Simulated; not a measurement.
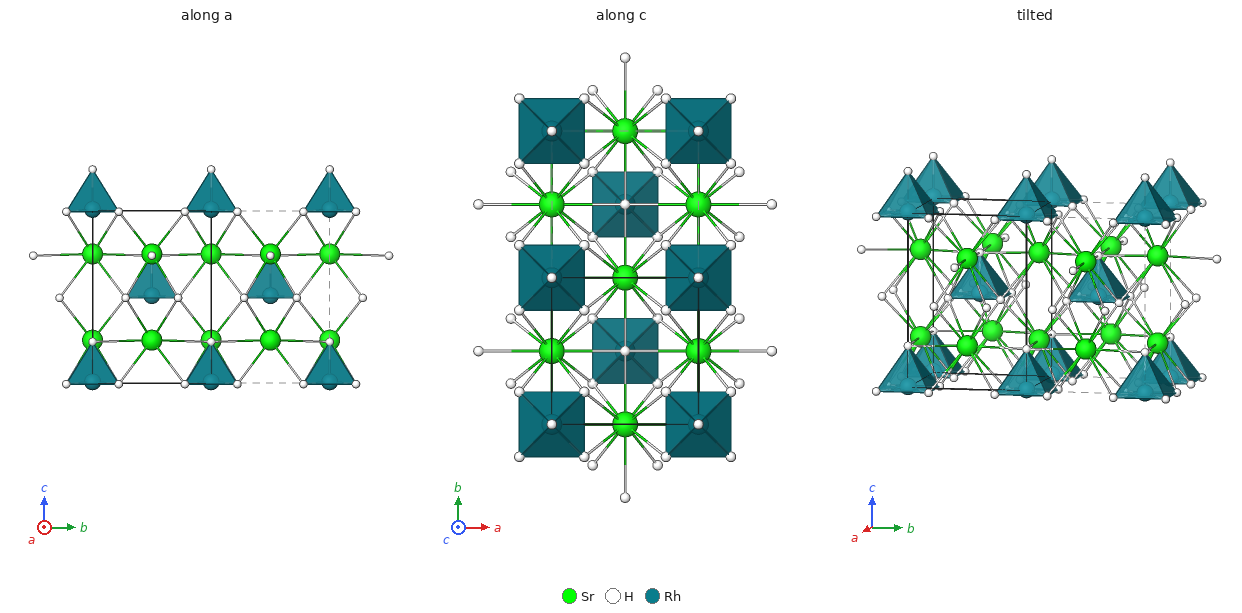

View along the a axis, along the c axis and slightly off an axis, drawn as a polyhedral model. The conventional unit cell (solid box) is repeated to 1×2×1 cells. Some neighbours outside the box are added.

Give a description of the structure.

Its composition is Sr$_{2}$H$_{5}$Rh. The space group is I4mm (No. 107); the lattice is body-centred tetragonal. Counting shared atoms by their share gives 4 Sr, 10 H, 2 Rh, or 16 atoms. The polyhedra are RhH5 square pyramids; they share no atoms with one another. Each Sr has ten H. The neighbours of H are four Sr and one Rh in a distorted square pyramidal arrangement. Each Rh has five H in a distorted square pyramidal arrangement. The bonds build a three-dimensional framework.

Provenance: a structure listed in the Materials Project. Earlier steps of the study may have refined or changed the cell and positions. An electronic-structure calculation with the program was run on it.

Timing: the PBE single point behind this (8 atoms in its input) needed 1.4 s on 4 threads (processor not recorded). Command: `dft run input.yaml --threads 4 --pin off --max-ram 5120MiB --backend cpu --events-out ev --progress --plain --runs-dir out`. The program was a development build.
